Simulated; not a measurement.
# Single-point calculation of SrClF

The run: single-point calculation of SrClF (P4/nmm, 6 atoms in the cell). Method and program: DFT PBEsol, scalar-relativistic, plane waves, PAW, no spin polarisation.

The structure derives from a Materials Project entry. Figures and captions count atoms from 1; the log counts them from 0 in places.

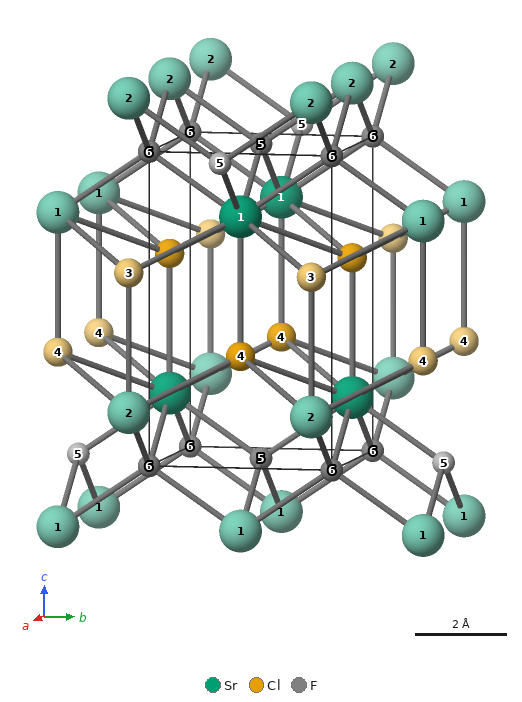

The input geometry (ball-and-stick view of the cell of the calculation, seen slightly off an axis; neighbours outside the cell are drawn fainter; atoms are numbered from 1 in the order of the input).

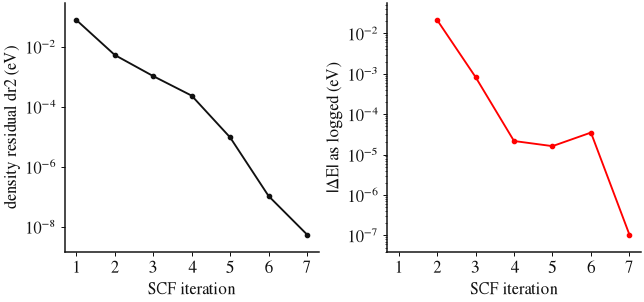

Convergence of the self-consistent field: density residual dr2 and size of the energy change against the SCF iteration. The residual falls at every step.

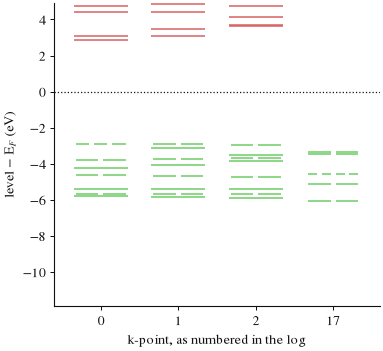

Kohn–Sham levels near the Fermi level (dotted) at the few k-points that the log prints; levels within 0.02 eV of each other stand side by side. Among these points the highest filled and lowest empty levels are 5.77 eV apart, which is the gap on the mesh.

These pictures come from the run below.

The input:
```yaml
crystal:
  lattice:
    - [4.12962675, 0.0, 0.0]
    - [0.0, 4.12962675, 0.0]
    - [0.0, 0.0, 6.9766112]
  atoms:
    - { symbol: Sr, position: [0.0, 0.5, 0.79949823] }
    - { symbol: Sr, position: [0.5, 0.0, 0.20050177] }
    - { symbol: Cl, position: [0.5, 0.0, 0.64490334] }
    - { symbol: Cl, position: [0.0, 0.5, 0.35509666] }
    - { symbol: F, position: [0.5, 0.5, 0.0] }
    - { symbol: F, position: [0.0, 0.0, 0.0] }
basis:
  ecutwfc: 420
kpoints:
  mp_grid: { grid: [4, 4, 4] }
hamiltonian:
  xc: pbesol
scf:
  occupations: { method: gaussian, width: 0.1 }
output:
  forces: true
  stress: true
  eigenvalues: true
```

Command:
```bash
dft run input.yaml --threads 8 --pin off --max-ram 14336MiB --backend cpu --events-out ev --progress --plain --runs-dir out
```

What the program printed:
```
Engine: dft, x86_64-unknown-linux-gnu
Pseudopotentials: kind: paw
Pseudopotential: Sr, paw, valence charge 10, recommended cutoff 420 eV (normal), Sr.paw
Pseudopotential: Cl, paw, valence charge 7, recommended cutoff 420 eV (normal), Cl.paw
Pseudopotential: F, paw, valence charge 7, recommended cutoff 420 eV (normal), F.paw
Functional definition: PBEsol
  exchange = pbesol_x
  correlation = pbesol_c
Crystal: 6 atoms, lattice volume = 118.978 Å³
Basis set: ecut = 420 eV, 2327 PW (Γ), exchange–correlation on 60×60×96 points (8 copies of the dense FFT grid, shifted against one another)
Bands: 30, of which v1, the nominal top of the filled ones, is band 24 counted from 1 (23 counted from 0)
Symmetry: 16 space group operations
Space group: P4/nmm (ITA 129), of the structure as read, at distance tolerance 4.9e-5 Å
k-points: 18 of 64
Non-local potential: Sr, projectors of the file, l = 0: 3, l = 1: 2, l = 2: 2
Non-local potential: Cl, projectors of the file, l = 0: 2, l = 1: 2, l = 2: 2
Non-local potential: F, projectors of the file, l = 0: 2, l = 1: 2, l = 2: 1
PAW form: soft (Blöchl's): semilocal exchange-correlation on the pseudo side does not see the compensation charge
PAW frozen core: Sr, regenerated for the run's functional, and the local potential with it (the file was generated under x = pbe(κ = 0.804, μ = 0.2195149727645171), c = pbe(β = 0.06672455060314922))
PAW frozen core: Cl, regenerated for the run's functional, and the local potential with it (the file was generated under x = pbe(κ = 0.804, μ = 0.2195149727645171), c = pbe(β = 0.06672455060314922))
PAW frozen core: F, regenerated for the run's functional, and the local potential with it (the file was generated under x = pbe(κ = 0.804, μ = 0.2195149727645171), c = pbe(β = 0.06672455060314922))
PAW one-centre angular grid: Sr, 110 points (default); XC on 64 Gauss nodes
PAW one-centre angular grid: Cl, 110 points (default); XC on 64 Gauss nodes
PAW one-centre angular grid: F, 110 points (default); XC on 64 Gauss nodes
Initial density: superposition of atomic densities (neutral atoms: chi_scale 0, normalization atom), corrected by the library's trained network
Initial wavefunctions: pseudopotential atomic-orbital guess
Functional: x = pbesol(κ = 0.804, μ = 0.12345679012345678), c = pbesol(β = 0.046)
SCF iter   1: F=—  HF=-10721.033980 eV  |F-HF|=—  |Δ(HF+E_count)|=         —  Δρ=9.31e-3  dr2=7.73e-2  ethr=1.77e-3  ⟨swp⟩=9.8  Hψ=3279  notcnv=0
preconditioner: auto → Resta (q_TF=auto, 2.345 Å⁻¹)  ε∞=3.1  [insulator: Δε(μ)=5.654 eV  Ē_g=15.424 eV  σ=0.100 eV  W_gap=1.00  n_scr=28 (ndim 8)  ℏωp=22.6 eV  f_vac=0.002  D(μ)=0.00/eV (n_scr^D=0)  ε∞_Penn≈3.1]
SCF iter   2: F=—  HF=-10721.012462 eV  |F-HF|=—  |Δ(HF+E_count)|=   2.15e-2  Δρ=2.36e-3  dr2=5.26e-3  ethr=1.61e-4  ⟨swp⟩=2.0  Hψ=1143  notcnv=0  defer=19
SCF iter   3: F=—  HF=-10721.011632 eV  |F-HF|=—  |Δ(HF+E_count)|=   8.30e-4  Δρ=9.07e-4  dr2=1.04e-3  ethr=1.10e-5  ⟨swp⟩=2.0  Hψ=722  notcnv=0  defer=8
automatic band count: iteration 3 solves 29 bands in place of 30: the levels show a gap, and the empty bands left out lie too high to hold charge; the band table lists the bands solved (type scf.n_extra_bands for more)
SCF iter   4: F=—  HF=-10721.011654 eV  |F-HF|=—  |Δ(HF+E_count)|=   2.17e-5  Δρ=3.99e-4  dr2=2.32e-4  ethr=2.18e-6  ⟨swp⟩=1.3  Hψ=601  notcnv=0  defer=8
SCF iter   5: F=—  HF=-10721.011670 eV  |F-HF|=—  |Δ(HF+E_count)|=   1.62e-5  Δρ=7.84e-5  dr2=9.42e-6  ethr=4.83e-7  ⟨swp⟩=2.0  Hψ=621  notcnv=0  defer=8
SCF iter   6: F=—  HF=-10721.011635 eV  |F-HF|=—  |Δ(HF+E_count)|=   3.51e-5  Δρ=9.31e-6  dr2=1.05e-7  ethr=1.96e-8  ⟨swp⟩=2.1  Hψ=761  notcnv=0  defer=8
SCF iter   7: F=-10721.011635 eV  HF=-10721.011635 eV  |F-HF|=7.59e-10  |Δ(HF+E_count)|=   1.05e-7  Δρ=1.96e-6  dr2=5.46e-9  ethr=2.08e-10  ⟨swp⟩=10.2  Hψ=2626  notcnv=0
SCF 1 converged in 7 iterations: F = -10721.011635 eV  dr2 = 5.46e-9
  greatest PAW one-centre occupation: 0.986 electrons in one spin orbital (limit 2), on the Sr atom at site 1 (counted from 0), in its partial waves of l = 0
SCF converged after 7 iterations
Free energy (F): -10721.011635 eV
Harris-Foulkes:  -10721.011635 eV  (|F-HF|=7.59e-10)
Internal energy: -10721.011635 eV  (E = F + TS)
E sigma→0 (E₀):  -10721.011635 eV
Fermi energy:    7.304583 eV
--- Per-component energies (eV) ---
  E_band       = -250.522757
  E_kinetic    = 1226.082224
  E_local      = -3091.996711  (includes V_loc(G=0)·N_el)
  E_nonlocal   = 612.032988
  E_hartree    = 992.482098
  E_xc         = -715.024025
  E_vxc        = -771.932556  (∫ρ·V_xc dr)
  E_paw        = -6959.947747  (= ΣΔE_a)
  E_vpaw       = -209.680284  (= ΣTr[D̂ρ^β])
  E_aug_tail   = 0.004273  (compensation charges beyond the density's cutoff)
  E_ewald      = -2785.155180
  E_core_change = 0.510444  (= ΣΔE_core)
  E_smearing   = -0.000000  (= −TS)
  E_closure    = -0.000000  (closes the sum)
  Σ components = -10721.011635   (vs F -10721.011635, Δ=0.00e0)
--- Forces (eV/Å), atoms counted from 1 ---
  atom   1  Sr     0.00000000     0.00000000     0.06740264
  atom   2  Sr     0.00000000     0.00000000    -0.06740264
  atom   3  Cl     0.00000000     0.00000000    -0.01515641
  atom   4  Cl     0.00000000     0.00000000     0.01515641
  atom   5  F      0.00000000     0.00000000    -0.00000000
  atom   6  F      0.00000000     0.00000000     0.00000000
  max |Σ_I F_I| component: 2.26e-17 eV/Å
--- Stress (GPa, compression-positive) ---
       -1.644496       0.000000       0.000000
        0.000000      -1.644496       0.000000
        0.000000       0.000000      -1.572387
  P = ⅓ Tr σ = -1.6205 GPa (-16.205 kbar)
--- Band table (eV; the first three rows and the last of 18) ---
  k-point 0: bands = ["-27.3701", "-27.3249", "-16.3990", "-16.0204", "-9.4582", "-9.4450", "-9.4450", "-9.3452", "-9.3173", "-9.3173", "-7.9787", "-7.8309", "1.5065", "1.6142", "1.6142", "1.9037", "2.6612", "2.6612", "3.0713", "3.4944", "3.4944", "4.4164", "4.4177", "4.4177", "10.1899", "10.3657", "11.6999", "12.0758", "12.2442"]
  k-point 1: bands = ["-27.3694", "-27.3256", "-16.3991", "-16.0204", "-9.5532", "-9.4417", "-9.4417", "-9.3207", "-9.3207", "-9.2409", "-7.9899", "-7.8216", "1.4591", "1.6143", "1.6143", "1.9016", "2.6245", "2.6245", "3.2081", "3.5639", "3.5639", "4.1722", "4.3913", "4.3913", "10.4040", "10.7907", "11.7024", "12.1548", "12.3289"]
  k-point 2: bands = ["-27.3687", "-27.3263", "-16.3993", "-16.0204", "-9.6064", "-9.4383", "-9.4383", "-9.3242", "-9.3242", "-9.1779", "-8.0011", "-7.8125", "1.4131", "1.6145", "1.6145", "1.8996", "2.5915", "2.5915", "3.4658", "3.6336", "3.6336", "3.8147", "4.3609", "4.3609", "10.9662", "10.9996", "11.4603", "12.0647", "12.4608"]
  k-point 17: bands = ["-27.3192", "-27.3192", "-16.3251", "-16.3251", "-9.5032", "-9.5032", "-9.4925", "-9.4925", "-9.1892", "-9.1892", "-7.8894", "-7.8894", "1.2465", "1.2465", "2.1872", "2.1872", "2.7416", "2.7416", "2.7502", "2.7502", "3.8672", "3.8672", "3.9785", "3.9785", "12.6876", "12.6876", "12.8718", "12.8718", "13.8161"]
```

Summary:

| quantity | value |
| --- | --- |
| outcome | converged |
| space group (tolerance 0.01 Å) | P4/nmm (129) |
| electrons treated | 48 |
| free energy | −10721.0116 eV |
| Fermi energy | 7.305 eV |
| gap on the k-point mesh | 5.77 eV |
| pressure | −1.62 GPa |
| largest force (length of the vector) | 0.067 eV/Å |
| hardware | 8 threads of AMD EPYC (Zen 3), 64 GiB of memory available, shared host |
| wall time | 0.85 s (CPU time 4.6 s) |
| peak memory | 0.6 GiB |
